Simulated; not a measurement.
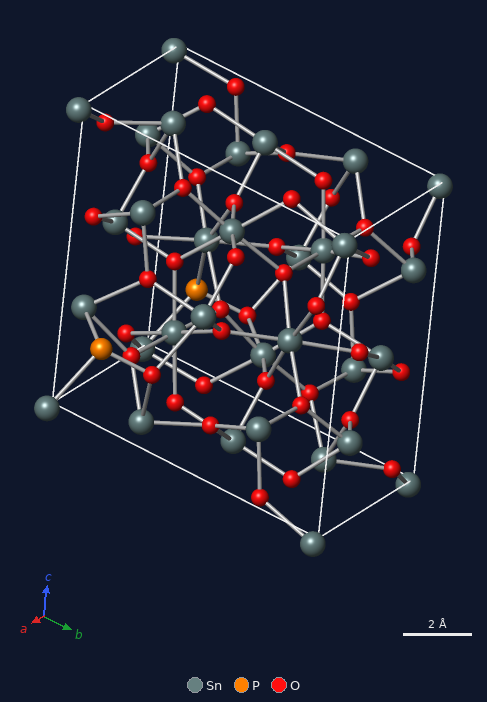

*The structure as given in the input (ball-and-stick view of the cell of the calculation, seen slightly off an axis). An atom can appear more than once, as a periodic image.*

**Sn₁₆PO₃₁: single-point calculation (part 1 of 2)**

- system: Sn₁₆PO₃₁ (defect cell, 48 atoms in the cell)
- method: DFT PBE, scalar-relativistic, plane waves, PAW, spin-polarised

The structure derives from a Materials Project entry.

**Output**
```
Warning: checkpoint.read: spin seed differs: saved f6995c663951…, current 083a080d8c0e…; the loaded state replaces the seed-built initial guess (but the starting_ns of a DFT+U solve that opens without the state's occupation matrices), so the run may converge into the producing seed's basin, or, where the symmetry group that follows from this deck's starting moments and starting_ns does not hold the saved magnetisation, lose that magnetisation at its first build. Where atoms have moved since the state was saved, this difference can also decide whether moments are moved with them. A self-consistent run of this deck without the state starts from its starting moments and, under a DFT+U term, its starting_ns
scf.n_extra_bands = 18 over 208 filled bands (N_el = 415.0): the run solves 226 bands
Engine: dft, aarch64-unknown-linux-gnu
Pseudopotentials: kind: paw
Pseudopotential: Sn, paw, valence charge 14, recommended cutoff 420 eV (normal), Sn.paw
Pseudopotential: P, paw, valence charge 5, recommended cutoff 420 eV (normal), P.paw
Pseudopotential: O, paw, valence charge 6, recommended cutoff 420 eV (normal), O.paw
Functional definition: PBE
  parameter kappa = 0.804
  parameter beta = 0.06672455060314922
  exchange = pbe_x(kappa = kappa, mu = beta*pi^2/3)
  correlation = pbe_c(beta = beta)
Crystal: 48 atoms, lattice volume = 554.441 Å³
Basis set: ecut = 420 eV, 10833 PW (Γ), exchange–correlation on 120×120×120 points (8 copies of the dense FFT grid, shifted against one another)
Bands: 226, of which v1, the nominal top of the filled ones, is band 208 counted from 1 (207 counted from 0)
Symmetry: 1 space group operations
Space group: P1 (ITA 1), of the structure as read, at distance tolerance 8.2e-5 Å
k-points: 8
Non-local potential: Sn, projectors of the file, l = 0: 2, l = 1: 2, l = 2: 2, l = 3: 2
Non-local potential: P, projectors of the file, l = 0: 2, l = 1: 2, l = 2: 2
Non-local potential: O, projectors of the file, l = 0: 2, l = 1: 2, l = 2: 1
PAW form: soft (Blöchl's): semilocal exchange-correlation on the pseudo side does not see the compensation charge
PAW one-centre angular grid: Sn, 590 points (default); XC on 64 Gauss nodes
PAW one-centre angular grid: P, 110 points (default); XC on 64 Gauss nodes
PAW one-centre angular grid: O, 110 points (default); XC on 64 Gauss nodes
Initial density: read from a saved state, or passed on in memory by an earlier SCF of this step, an earlier step, the calling program or the single point that the run made first
Stability of the state it starts from, as read at its close in the collinear treatment: not read negative (Ritz values of 1 − χ₀K, real part plus size of imaginary part, from 0.95 to 0.96, by its mixing steps under no symmetry); its run was given moments
Initial wavefunctions: pseudopotential atomic-orbital guess
Functional: x = pbe(κ = 0.804, μ = 0.2195149727645171), c = pbe(β = 0.06672455060314922)
iter 1 solved again at ethr=2.62e-7 eV; its pass at ethr=3.10e-3 eV (dr2=1.09e-3 eV) is discarded
SCF iter   1: F=—  HF=-114724.493968 eV  |F-HF|=—  |Δ(HF+E_count)|=         —  Δρ=8.83e-7 (↑8.59e-7 ↓8.83e-7)  dr2=1.58e-8  dr2_m=6.17e-11  M=-0.000 μB ∫|m|=0.000 μB  β_m=0.30  ethr=2.62e-7  ⟨swp⟩=4.6  Hψ=25772  notcnv=0
eigensolver tolerance schedule: the retry pair's looser diagonalisation over-reported the residual by 68815.14 of it (diagonalisation noise at an unbounded share of the residual, at the tolerance the schedule requests for it); recorded, not acted on — ethr = c·dr2/N_el stays at c = 1.0e-1
preconditioner: auto → Resta (q_TF=auto, 2.600 Å⁻¹)  ε∞=4.8  [insulator: Δε(μ)=0.173 eV  Ē_g=16.413 eV  σ=0.050 eV  W_gap=0.99  n_scr=176 (ndim 8)  ℏωp=32.1 eV  f_vac=0.000  D(μ)=0.86/eV (n_scr^D=0)  ε∞_Penn≈4.8]
spin=Collinear: Resta preconditioning applied to the charge; magnetization (m = ρ↑ − ρ↓) channel mixes plain (no charge-response kernel on spin).
SCF iter   2: F=—  HF=-114724.493080 eV  |F-HF|=—  |Δ(HF+E_count)|=   8.88e-4  Δρ=4.98e-7 (↑4.69e-7 ↓4.98e-7)  dr2=4.36e-9  dr2_m=3.88e-11  M=-0.000 μB ∫|m|=0.000 μB  β_m=0.28  ethr=3.81e-12  ⟨swp⟩=10.4  Hψ=19797  notcnv=0
SCF iter   3: F=-114724.493080 eV  HF=-114724.493080 eV  |F-HF|=4.51e-10  |Δ(HF+E_count)|=  4.95e-10  Δρ=3.07e-7 (↑2.83e-7 ↓3.07e-7)  dr2=1.67e-9  dr2_m=2.82e-11  M=-0.000 μB ∫|m|=0.000 μB  ethr=1.05e-12  ⟨swp⟩=1.0  Hψ=8312  notcnv=0
SCF 1 converged in 3 iterations: F = -114724.493080 eV  dr2 = 1.67e-9
  greatest PAW one-centre occupation: 0.996 electrons in one spin orbital (limit 2), on the Sn atom at site 10 (counted from 0), in its partial waves of l = 2
NSCF: frozen V_eff on 8 k-points
SCF converged after 3 iterations
Magnetization: -0.0000 μB (207.5000 up, 207.5000 down)
Absolute magnetization: 0.0000 μB (∫|ρ↑−ρ↓|, with the PAW one-centre terms)
Spin contamination: 0.0000 ħ² per cell (⟨S²⟩ above its minimum at these occupations)
Per-site moments (μB) at R_I (Å): [(-1.4884623242169755e-8, 0.8471610165970752), (-6.76504536355751e-9, 0.8615518770946078), (-1.3982575797987402e-8, 0.8471161556346696), (-1.4757113315669033e-8, 0.8471374825107775), (-1.0314868234397895e-8, 0.8511431057474583), (1.843793085119202e-9, 0.8501901088020213), (7.718063600201642e-9, 0.8341039229524649), (-3.710191808307422e-10, 0.8515185135995634), (8.333078445436585e-9, 0.8340833384501117), (-9.980179717947816e-9, 0.8511873341293241), (1.6168216801581686e-9, 0.8501580852861595), (-2.1911043050203459e-10, 0.8515812141031831), (7.787114505401917e-9, 0.83406351522964), (1.9826137695922807e-9, 0.8501166583181898), (-2.297661865274914e-10, 0.851519295877084), (-9.968992657948617e-9, 0.8512152277058938), (-5.805139234787604e-7, 0.7049953986338799), (-6.236439688765818e-8, 0.8501166583181898), (-5.5344279135382654e-8, 0.8501580852861595), (-6.01956881864645e-8, 0.8501901088020213), (3.2325153344769205e-7, 0.8471161556346696), (2.5971403983400407e-7, 0.8640148542422873), (-5.7595814240784496e-8, 0.8751615396420365), (-7.30906799309254e-8, 0.8532147009317703), (2.6231985132677274e-7, 0.8640016866575009), (-7.283945154888049e-8, 0.8532352275391442), (-5.9291364779271855e-8, 0.8752233252520486), (3.245174978427515e-7, 0.8471374825107775), (3.2988492405353937e-7, 0.8471610165970752), (-7.91026884998357e-8, 0.8532083439761359), (2.559046904365892e-7, 0.8639571563811776), (-5.8383683206685367e-8, 0.8751733060736143), (4.1533611075677003e-7, 0.8525649358067143), (3.4971249181021746e-7, 0.8615518770946078), (-9.171716015167009e-8, 0.8669164297455958), (-7.973627084742914e-8, 0.8665391183117871), (3.3794753013545795e-7, 0.8615566088212242), (-8.778020493144424e-8, 0.8670145938251608), (4.1784440627005913e-7, 0.8525233442883389), (-8.38650755220792e-8, 0.8664740664645293), (-8.335930752170472e-8, 0.8665848617792353), (3.471907607052649e-7, 0.8616000619759272), (4.114351584829563e-7, 0.8526264390091297), (-8.497610429085593e-8, 0.8669700582413755), (6.091614005401735e-8, 0.7049953986338799), (5.376315627655298e-8, 0.8340833384501117), (5.4579649168182746e-8, 0.8341039229524649), (5.519841827240681e-8, 0.83406351522964)]
Free energy (F): -114724.493080 eV
Harris-Foulkes:  -114724.493080 eV  (|F-HF|=4.51e-10)
Internal energy: -114724.492009 eV  (E = F + TS)
E sigma→0 (E₀):  -114724.492545 eV
Entropy (-TS):   -0.001071 eV (-0.022 meV/atom)
Fermi energy:    12.966994 eV
--- Per-component energies (eV) ---
  E_band       = -513.515262
  E_kinetic    = 8545.977992
  E_local      = -19998.869051  (includes V_loc(G=0)·N_el)
  E_nonlocal   = 1054.077644
  E_hartree    = 10712.124768
  E_xc         = -8431.934081
  E_vxc        = -4483.137797  (∫ρ·V_xc dr)
  E_paw        = -71818.393176  (= ΣΔE_a)
  E_vpaw       = -7055.887793  (= ΣTr[D̂ρ^β])
  E_aug_tail   = 0.075245  (compensation charges beyond the density's cutoff)
  E_ewald      = -34787.551351
  E_smearing   = -0.001071  (= −TS)
  E_closure    = 0.000000  (closes the sum)
  Σ components = -114724.493080   (vs F -114724.493080, Δ=0.00e0)
--- Forces (eV/Å), atoms counted from 1 ---
  atom   1  Sn    -0.00096172     0.01500214     0.01357199
  atom   2  Sn    -0.01110410     0.00961325    -0.00925267
  atom   3  Sn     0.01490954    -0.00305375    -0.01400140
  atom   4  Sn    -0.01484153    -0.01466227    -0.00050556
  atom   5  Sn     0.00299242    -0.00947574     0.01381984
  atom   6  Sn    -0.00912890    -0.00367696    -0.01131365
  atom   7  Sn     0.00737871     0.02634995     0.01885533
  atom   8  Sn    -0.00340034    -0.00533976    -0.01210578
  atom   9  Sn     0.01869305    -0.01217548    -0.02877804
  atom  10  Sn     0.01213774    -0.00135663     0.01109351
  atom  11  Sn    -0.01403671     0.01269713     0.00092122
  atom  12  Sn    -0.01067363     0.00313611     0.00828272
  atom  13  Sn    -0.03405825    -0.01708459     0.00872768
  atom  14  Sn     0.00096191     0.01251795    -0.01026473
  atom  15  Sn     0.00372720     0.01013485    -0.00382046
  atom  16  Sn     0.01526636    -0.01137456    -0.00070202
  atom  17  P      0.02300244    -0.01450361     0.01580126
  atom  18  O     -0.00376661     0.00131760     0.00050781
  atom  19  O     -0.00020305    -0.00019031    -0.00369119
  atom  20  O      0.00117147     0.00322451    -0.00144946
  atom  21  O     -0.00211639     0.01988494    -0.01134305
  atom  22  O      0.01222138     0.00819173     0.01439826
  atom  23  O     -0.01297916     0.00162428    -0.00118698
  atom  24  O      0.00309376     0.00016251     0.00617371
  atom  25  O      0.01622875    -0.01418741    -0.00763400
  atom  26  O      0.00541721    -0.00537130     0.00017815
  atom  27  O     -0.00007633     0.01467241    -0.00139337
  atom  28  O     -0.01145604    -0.00007272    -0.01737185
  atom  29  O     -0.01795508     0.01307313     0.00191189
  atom  30  O     -0.00009121    -0.00460579     0.00401396
  atom  31  O     -0.00874795    -0.01503734     0.01373151
  atom  32  O     -0.00037185     0.00129703    -0.01451696
  atom  33  O      0.01370083     0.00368811    -0.02687840
  atom  34  O      0.00374090    -0.02085248     0.01590738
  atom  35  O     -0.00070561    -0.00218767    -0.00408113
  atom  36  O     -0.00488558    -0.00035762    -0.01203978
  atom  37  O      0.02129409    -0.01534077     0.00688353
  atom  38  O      0.00327926     0.00250198    -0.00108481
  atom  39  O     -0.00310021     0.02652394     0.01415323
  atom  40  O     -0.00072788     0.01338010    -0.00421126
  atom  41  O     -0.01296662     0.00147666     0.00205029
  atom  42  O      0.02026283    -0.00644752     0.02268243
  atom  43  O     -0.02210049    -0.01361174    -0.00415459
  atom  44  O     -0.00155054     0.00055419     0.00087177
  atom  45  O     -0.00689353     0.00229281    -0.00238356
  atom  46  O      0.00001267    -0.00011262     0.01019911
  atom  47  O     -0.00222730    -0.01277041    -0.00058384
  atom  48  O      0.01164039     0.00052724     0.00001881
  max |Σ_I F_I| component: 6.82e-6 eV/Å
--- Band table (eV; the first three rows and the last of 16) ---
  k-point 0 ↑: bands = ["-10.6302", "-10.4163", "-10.4161", "-10.3962", "-10.3961", "-10.2498", "-10.2485", "-10.2484", "-10.1824", "-10.1741", "-10.1740", "-10.1139", "-10.1137", "-10.0747", "-10.0041", "-9.9272", "-9.9272", "-9.9085", "-9.9007", "-9.9005", "-9.8861", "-9.8660", "-9.8660", "-9.8171", "-9.7859", "-9.7857", "-9.7744", "-9.7722", "-9.7720", "-9.7663", "-9.7319", "-9.7316", "-9.7270", "-9.7179", "-9.7178", "-9.7080", "-9.6883", "-9.6730", "-9.6729", "-9.6631",
      "-9.6629", "-9.6501", "-9.6429", "-9.6403", "-9.6403", "-9.6102", "-9.6101", "-9.6097", "-9.5928", "-9.5928", "-9.5863", "-9.5808", "-9.5806", "-9.5690", "-9.5677", "-9.5674", "-9.5649", "-9.5508", "-9.5498", "-9.5495", "-9.5335", "-9.5331", "-9.5098", "-9.5092", "-9.5089", "-9.5020", "-9.4955", "-9.4950", "-9.4850", "-9.4845", "-9.4796", "-9.4713", "-9.4213", "-9.4190", "-9.4186", "-9.3888", "-9.3866", "-9.3863", "-9.3766", "-9.3763",
      "-8.7280", "-8.2016", "-7.2155", "-7.2151", "-7.0814", "-7.0031", "-7.0027", "-6.9062", "-6.8504", "-6.8499", "-6.8481", "-6.8098", "-6.8096", "-6.5991", "-6.5983", "-6.3083", "-5.8052", "-5.7399", "-5.6549", "-5.6546", "-5.5061", "-5.5060", "-5.4697", "-5.4338", "-5.4026", "-5.4024", "-5.3595", "-5.3593", "-5.2360", "-4.9552", "-4.9549", "0.6865", "3.1702", "3.2503", "3.2507", "3.5771", "3.5777", "3.6863", "3.7092", "3.7608",
      "3.7611", "3.8038", "3.8708", "3.8715", "3.9757", "3.9770", "3.9771", "4.9299", "4.9303", "5.3551", "5.4661", "5.6325", "5.6330", "6.0504", "6.0739", "6.0742", "6.2500", "6.2505", "6.2844", "6.2846", "6.2927", "6.4121", "6.4964", "6.4966", "6.6527", "7.3250", "7.3743", "7.3744", "7.3789", "7.4454", "7.4542", "7.4546", "7.5546", "7.5549", "7.6843", "7.6848", "7.8146", "7.8164", "7.8168", "7.9215",
      "7.9218", "8.1346", "8.1990", "8.2089", "8.2093", "8.2114", "8.3066", "8.3070", "8.3512", "8.3514", "8.3970", "8.4071", "8.4645", "8.6382", "8.6388", "8.6935", "8.9818", "8.9822", "9.0347", "9.0348", "9.1269", "9.1271", "9.1983", "9.2148", "9.2963", "9.2969", "9.3243", "9.4012", "9.5036", "9.5037", "9.7327", "9.7330", "9.8380", "9.8509", "9.8510", "9.9769", "10.0070", "10.0323", "10.0328", "10.0530",
      "10.1183", "10.1187", "10.1489", "10.2811", "10.2815", "10.9297", "10.9309", "11.2021", "14.0986", "14.3511", "14.3521", "14.7910", "14.7914", "14.8061", "14.8652", "14.9528", "14.9540", "15.0303", "15.0310", "15.1338", "15.7872", "16.0443", "16.0452", "16.2808", "17.4897", "17.6061"]
```

The run behind this (48 atoms in its input, 3 SCF iterations) needed 6.8 min of wall time on 4 threads of Arm Neoverse N1, with a peak memory of 3.7 GiB. The command was `dft run input.yaml --threads 4 --pin off --max-ram 10240MiB --backend cpu --events-out ev --progress --plain --runs-dir out`. The host was shared, and the program was a development build.
